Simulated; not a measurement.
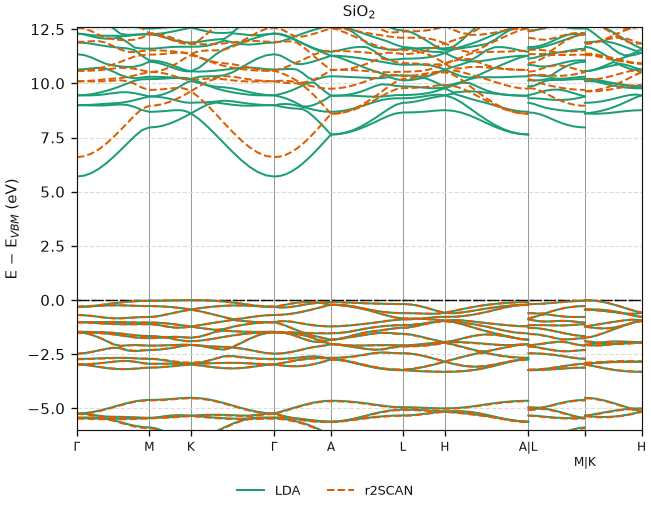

Band structures of SiO$_{2}$, space group P3_221 (No. 154), 9 atoms in the cell (a = 4.917 Å, c = 5.432 Å (hexagonal axes)), by two methods on the same cell. Each is counted from its own valence-band top.

What changes from one method to the other?

Answer. LDA gives a gap of 5.71 eV along the path and r2SCAN gives a gap of 6.60 eV along the path. Over the top 3 filled bands the two differ by under 0.01 eV on average.

Settings. LDA: built-in PAW, no spin polarisation, no spin-orbit coupling, 6×6×5 k mesh, 420 eV cutoff, Fermi-Dirac smearing of 0.05 eV. r2SCAN: built-in PAW, no spin polarisation, no spin-orbit coupling, 6×6×5 k mesh, 500 eV cutoff, Fermi-Dirac smearing of 0.05 eV.

The PAW data sets were made with another functional. LDA, GGA and most meta-GGA functionals understate gaps.

Wall time of the runs with 9 atoms in the input: LDA band structure, 29 s; r2SCAN band structure, 52 s. They ran on 4 threads of Arm Neoverse N1. Each time covers all that its run computed. The hosts were shared, so the times are rough. The program was a development build.
